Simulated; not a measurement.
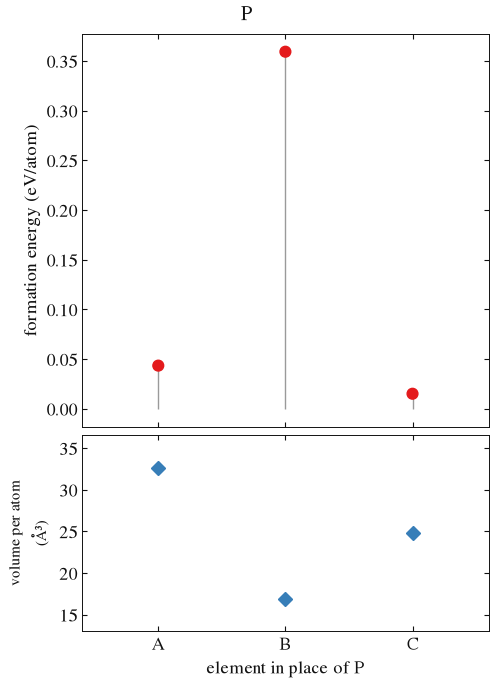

The picture above shows the formation energies of the crystals made by putting other elements on the sites of P, with the volume per atom below, for P, space group Cmce (No. 64). The labels are replaced by letters. In alphabetical order the cases are: As; Sb; Si.

Cell as given: a = 5.880 Å, b = 5.880 Å, c = 4.558 Å, α = 90.00°, β = 90.00°, γ = 147.30°; 4 atoms.

How it was computed, with an electronic-structure code: elements put in turn on all sites of one element of the given relaxed cell, each crystal relaxed again keeping its symmetry; energy over elements is per atom, over the elements' standard states; plane waves with PAW datasets, Γ-centred k mesh; energies extrapolated to zero smearing. Level: PBE, no spin polarisation.

wave cutoff 420 eV.

Q: Which letter stands for which element in place of P?

A: A: Sb (0.0434 eV/atom); B: Si (0.3593 eV/atom); C: As (0.0151 eV/atom).

Limits of the calculation: weakly bound, no dispersion correction.

Cost: 4 timed runs behind this (PBE cell relaxation; inputs of 4 atoms) took 44 s to 2.6 min of wall time each, on one thread of Arm Neoverse V2. The hosts were shared with other jobs. The program was a development build.
